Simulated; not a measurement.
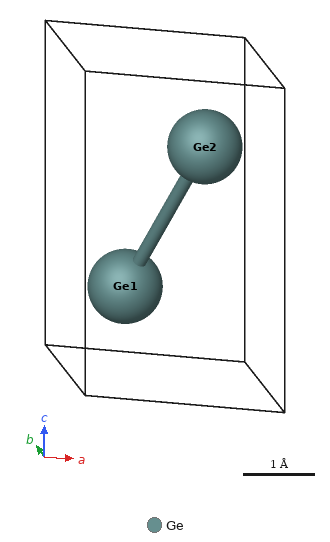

**Figure 1.** The structure as given in the input (ball-and-stick view of the cell of the calculation, seen slightly off an axis; atoms are numbered from 1 in the order of the input). An atom can appear more than once, as a periodic image. Near neighbours in the periodic cell (some may lie outside the picture): Ge has 12 Ge at 2.92 to 2.99 Å.

## Ge: one change and its effect

System: Ge (Cmcm, 2 atoms in the cell).
Method of run A: Kohn-Sham DFT of a periodic cell, PBEsol with D4, built-in PAW, no spin polarisation.

The structure derives from a Materials Project entry. Text and figures count atoms from 1; the logs count them from 0 in places.

Input file, run A:
```yaml
crystal:
  lattice:
    - [1.488052925, -2.59468961, 0.0]
    - [1.488052925, 2.59468961, 0.0]
    - [0.0, 0.0, 4.72759579]
  atoms:
    - { symbol: Ge, position: [0.33344663, 0.66655337, 0.25] }
    - { symbol: Ge, position: [0.66655337, 0.33344663, 0.75] }
hamiltonian:
  xc: pbesol
  pseudopotentials: { kind: paw }
  dispersion: d4
kpoints:
  mp_grid: { grid: [10, 10, 6] }
scf:
  occupations: { method: fermi_dirac, width: 0.05 }
output:
  forces: true
  stress: true
  eigenvalues: true
relax:
  f_tol: 0.01
  max_steps: 40
  cell: { stress_tol: 0.05 }
```

Launched with:
```bash
dft run input.yaml --threads 2 --pin off --max-ram 5632MiB --backend cpu --events-out ev --progress --plain --runs-dir out
```

Hardware: 2 threads of Intel Xeon (Sapphire Rapids), 16 GiB of memory available, shared host.

Output, shortened to warnings, some set-up lines, iterations and results (run A):
```
Basis set: ecut = 420 eV, 695 PW (Γ), exchange–correlation on 40×40×64 points (8 copies of the dense FFT grid, shifted against one another)
Symmetry: 8 space group operations
k-points: 124 of 600
Initial density: superposition of atomic densities (neutral atoms: chi_scale 0, normalization atom), corrected by the library's trained network
[...]
SCF iter   1: F=—  HF=-8506.929053 eV  |F-HF|=—  |Δ(HF+E_count)|=         —  Δρ=2.01e-3  dr2=8.43e-4  ethr=1.77e-3  ⟨swp⟩=5.0  Hψ=9113  notcnv=0
SCF iter   2: F=—  HF=-8506.928202 eV  |F-HF|=—  |Δ(HF+E_count)|=   8.51e-4  Δρ=9.36e-4  dr2=2.06e-4  ethr=3.01e-6  ⟨swp⟩=2.0  Hψ=4949  notcnv=0
SCF iter   3: F=—  HF=-8506.928206 eV  |F-HF|=—  |Δ(HF+E_count)|=   4.36e-6  Δρ=3.91e-4  dr2=3.08e-5  ethr=7.34e-7  ⟨swp⟩=1.0  Hψ=2200  notcnv=0
SCF iter   4: F=—  HF=-8506.928249 eV  |F-HF|=—  |Δ(HF+E_count)|=   4.27e-5  Δρ=3.18e-5  dr2=1.74e-7  ethr=1.10e-7  ⟨swp⟩=2.3  Hψ=2902  notcnv=0
SCF iter   5: F=-8506.928249 eV  HF=-8506.928249 eV  |F-HF|=2.19e-9  |Δ(HF+E_count)|=   1.70e-7  Δρ=1.86e-6  dr2=8.68e-10  ethr=6.21e-10  ⟨swp⟩=2.5  Hψ=4014  notcnv=0
[... 134 lines ...]
SCF iter   3: F=—  HF=-8507.079871 eV  |F-HF|=—  |Δ(HF+E_count)|=  3.97e-10  Δρ=9.75e-7  dr2=2.26e-10  ethr=2.24e-11  ⟨swp⟩=3.0  Hψ=3978  notcnv=0
SCF iter   4: F=—  HF=-8507.079871 eV  |F-HF|=—  |Δ(HF+E_count)|=  1.06e-10  Δρ=4.42e-7  dr2=3.53e-11  ethr=1.00e-12  ⟨swp⟩=2.0  Hψ=3779  notcnv=0
SCF iter   5: F=-8507.079871 eV  HF=-8507.079871 eV  |F-HF|=1.82e-12  |Δ(HF+E_count)|=  1.09e-11  Δρ=6.62e-8  dr2=1.43e-12  ethr=1.00e-12  ⟨swp⟩=5.0  Hψ=8402  notcnv=0
SCF 19 converged in 5 iterations: F = -8507.079871 eV  dr2 = 1.43e-12
relax step  19: F+E_penalty+E_count = -8507.07987061 eV  Δ(F+E_penalty+E_count) = -6.909e-6 eV  max|allowed force component| = 2.602e-4 eV/Å  Δτ_max = 0.0000 Å  P = +0.000 …
basis re-selected at this cell: Δ(F+E_penalty+E_count) = -6.909e-6 eV, ΔP = -0.000 GPa vs the last step (what re-selecting the basis moved, of the pressure what is left beyond the Pulay correction that the steps carried, after the strain that the cell walked since its last selection, with what the …
SCF converged after 5 iterations
Free energy (F): -8507.079871 eV
Harris-Foulkes:  -8507.079871 eV  (|F-HF|=1.82e-12)
Internal energy: -8507.074734 eV  (E = F + TS)
E sigma→0 (E₀):  -8507.077302 eV
Entropy (-TS):   -0.005136 eV (-2.568 meV/atom)
Fermi energy:    11.608787 eV
--- Per-component energies (eV) ---
  E_band       = -212.096713
  E_kinetic    = 223.119348
  E_local      = -4234.258002  (includes V_loc(G=0)·N_el)
  E_nonlocal   = 836.326916
  E_hartree    = 1855.965366
  E_xc         = -150.983531
  E_vxc        = -130.694134  (∫ρ·V_xc dr)
  E_paw        = -3953.911260  (= ΣΔE_a)
  E_vpaw       = -618.522099  (= ΣTr[D̂ρ^β])
  E_aug_tail   = 0.000503  (compensation charges beyond the density's cutoff)
  E_ewald      = -3084.705272
  E_disp       = -0.464676  (pairwise vdW)
  E_core_change = 1.835872  (= ΣΔE_core)
  E_smearing   = -0.005136  (= −TS)
  E_closure    = 0.000000  (closes the sum)
  Σ components = -8507.079871   (vs F -8507.079871, Δ=0.00e0)
--- Forces (eV/Å), atoms counted from 1 ---
  atom   1  Ge     0.00000000    -0.00026022    -0.00000000
  atom   2  Ge    -0.00000000     0.00026022     0.00000000
  max |Σ_I F_I| component: 5.42e-20 eV/Å
--- Stress (GPa, compression-positive) ---
       -0.001095      -0.000000      -0.000000
       -0.000000      -0.000276       0.000000
       -0.000000       0.000000       0.002563
  P = ⅓ Tr σ = 0.0004 GPa (0.004 kbar)
--- Relaxed structure (17 steps of the walk, 17 accepted, 2 SCFs on fresh bases) ---
  F+E_penalty+E_count = -8507.07987061 eV   max|allowed force component| = 2.602e-4 eV/Å   (the final SCF, on the basis selected at the relaxed cell)
  cell:  # Å, volume = 35.8556 Å³
    - [1.413645747108471, -2.448467146719169, 0.0]
    - [1.413645747108471, 2.448467146719169, 0.0]
    - [0.0, 0.0, 5.179550579333852]
  atoms:
    - { symbol: Ge, position: [0.49983375398385793, 0.5001662460161419, 0.25] }
    - { symbol: Ge, position: [0.5001662460161419, 0.49983375398385793, 0.75] }
```

The input of run B differs as follows (lines with − go, lines with + come):
```diff
-  dispersion: d4
+  dispersion: d3bj
```

What does this change do to the results?

The total energies belong to different models, so their difference says nothing on which is more stable or more accurate. The volume per atom goes from 17.93 to 17.68 Å³. The SCF takes 122 iterations over all geometry steps against 106.

Output, shortened to warnings, some set-up lines, iterations and results (run B):
```
Basis set: ecut = 420 eV, 695 PW (Γ), exchange–correlation on 40×40×64 points (8 copies of the dense FFT grid, shifted against one another)
Symmetry: 8 space group operations
k-points: 124 of 600
Initial density: superposition of atomic densities (neutral atoms: chi_scale 0, normalization atom), corrected by the library's trained network
[...]
SCF iter   1: F=—  HF=-8507.148971 eV  |F-HF|=—  |Δ(HF+E_count)|=         —  Δρ=2.01e-3  dr2=8.43e-4  ethr=1.77e-3  ⟨swp⟩=5.0  Hψ=9113  notcnv=0
SCF iter   2: F=—  HF=-8507.148120 eV  |F-HF|=—  |Δ(HF+E_count)|=   8.51e-4  Δρ=9.36e-4  dr2=2.06e-4  ethr=3.01e-6  ⟨swp⟩=2.0  Hψ=4949  notcnv=0
SCF iter   3: F=—  HF=-8507.148124 eV  |F-HF|=—  |Δ(HF+E_count)|=   4.36e-6  Δρ=3.91e-4  dr2=3.08e-5  ethr=7.34e-7  ⟨swp⟩=1.0  Hψ=2200  notcnv=0
SCF iter   4: F=—  HF=-8507.148167 eV  |F-HF|=—  |Δ(HF+E_count)|=   4.27e-5  Δρ=3.18e-5  dr2=1.74e-7  ethr=1.10e-7  ⟨swp⟩=2.3  Hψ=2902  notcnv=0
SCF iter   5: F=-8507.148167 eV  HF=-8507.148167 eV  |F-HF|=2.19e-9  |Δ(HF+E_count)|=   1.70e-7  Δρ=1.86e-6  dr2=8.68e-10  ethr=6.21e-10  ⟨swp⟩=2.5  Hψ=4014  notcnv=0
[... 156 lines ...]
SCF iter   2: F=—  HF=-8507.305422 eV  |F-HF|=—  |Δ(HF+E_count)|=   1.01e-5  Δρ=1.56e-6  dr2=7.26e-10  ethr=5.90e-12  ⟨swp⟩=2.0  Hψ=3978  notcnv=0
SCF iter   3: F=—  HF=-8507.305422 eV  |F-HF|=—  |Δ(HF+E_count)|=  1.18e-10  Δρ=3.68e-7  dr2=3.59e-11  ethr=2.59e-12  ⟨swp⟩=2.0  Hψ=2754  notcnv=0
SCF iter   4: F=-8507.305422 eV  HF=-8507.305422 eV  |F-HF|=1.82e-12  |Δ(HF+E_count)|=  1.09e-11  Δρ=1.30e-7  dr2=2.26e-12  ethr=1.00e-12  ⟨swp⟩=4.9  Hψ=8402  notcnv=0
SCF 22 converged in 4 iterations: F = -8507.305422 eV  dr2 = 2.26e-12
relax step  22: F+E_penalty+E_count = -8507.30542174 eV  Δ(F+E_penalty+E_count) = -3.335e-6 eV  max|allowed force component| = 5.930e-5 eV/Å  Δτ_max = 0.0000 Å  P = +0.002 …
basis re-selected at this cell: Δ(F+E_penalty+E_count) = -3.335e-6 eV, ΔP = -0.000 GPa vs the last step (what re-selecting the basis moved, of the pressure what is left beyond the Pulay correction that the steps carried, after the strain that the cell walked since its last selection, with what the …
SCF converged after 4 iterations
Free energy (F): -8507.305422 eV
Harris-Foulkes:  -8507.305422 eV  (|F-HF|=1.82e-12)
Internal energy: -8507.300156 eV  (E = F + TS)
E sigma→0 (E₀):  -8507.302789 eV
Entropy (-TS):   -0.005265 eV (-2.633 meV/atom)
Fermi energy:    11.826455 eV
--- Per-component energies (eV) ---
  E_band       = -206.461176
  E_kinetic    = 223.570757
  E_local      = -4211.998636  (includes V_loc(G=0)·N_el)
  E_nonlocal   = 836.517830
  E_hartree    = 1847.588301
  E_xc         = -151.209312
  E_vxc        = -130.993130  (∫ρ·V_xc dr)
  E_paw        = -3954.029134  (= ΣΔE_a)
  E_vpaw       = -618.735122  (= ΣTr[D̂ρ^β])
  E_aug_tail   = 0.000470  (compensation charges beyond the density's cutoff)
  E_ewald      = -3098.878027
  E_disp       = -0.698277  (pairwise vdW)
  E_core_change = 1.835872  (= ΣΔE_core)
  E_smearing   = -0.005265  (= −TS)
  E_closure    = -0.000000  (closes the sum)
  Σ components = -8507.305422   (vs F -8507.305422, Δ=0.00e0)
--- Forces (eV/Å), atoms counted from 1 ---
  atom   1  Ge     0.00000000     0.00005930     0.00000000
  atom   2  Ge     0.00000000    -0.00005930     0.00000000
  max |Σ_I F_I| component: 0.00e0 eV/Å
--- Stress (GPa, compression-positive) ---
        0.002706       0.000000       0.000000
        0.000000       0.001244       0.000000
        0.000000       0.000000       0.002577
  P = ⅓ Tr σ = 0.0022 GPa (0.022 kbar)
--- Relaxed structure (20 steps of the walk, 18 accepted, 2 SCFs on fresh bases) ---
  F+E_penalty+E_count = -8507.30542174 eV   max|allowed force component| = 5.930e-5 eV/Å   (the final SCF, on the basis selected at the relaxed cell)
  cell:  # Å, volume = 35.3662 Å³
    - [1.4069823982558904, -2.4370454897436633, 0.0]
    - [1.4069823982558904, 2.4370454897436633, 0.0]
    - [0.0, 0.0, 5.157108396504153]
  atoms:
    - { symbol: Ge, position: [0.5000346224441078, 0.4999653775558922, 0.25] }
    - { symbol: Ge, position: [0.4999653775558922, 0.5000346224441078, 0.75] }
```

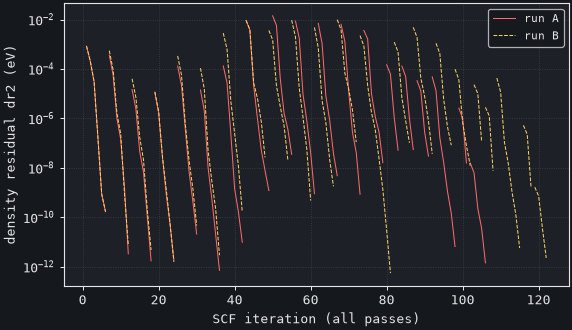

**Figure 2.** Convergence of the two runs: density residual dr2 against the SCF iteration. A break in a curve parts two SCF passes. Run A takes 106 iterations in all, and run B takes 122.

The two runs side by side:

```csv
quantity,run A,run B
outcome,converged,converged
free energy per atom (eV),−4253.5399,−4253.6527
"energy per atom, smearing taken to zero (eV)",−4253.5387,−4253.6514
gap on the mesh (eV),0.00,0.00
pressure (GPa),0.00,0.00
volume per atom (Å³),17.93,17.68
largest force (eV/Å),0.000,0.000
SCF iterations,106,122
irreducible k-points,124,124
wall time (shared host),21 s,25 s
```
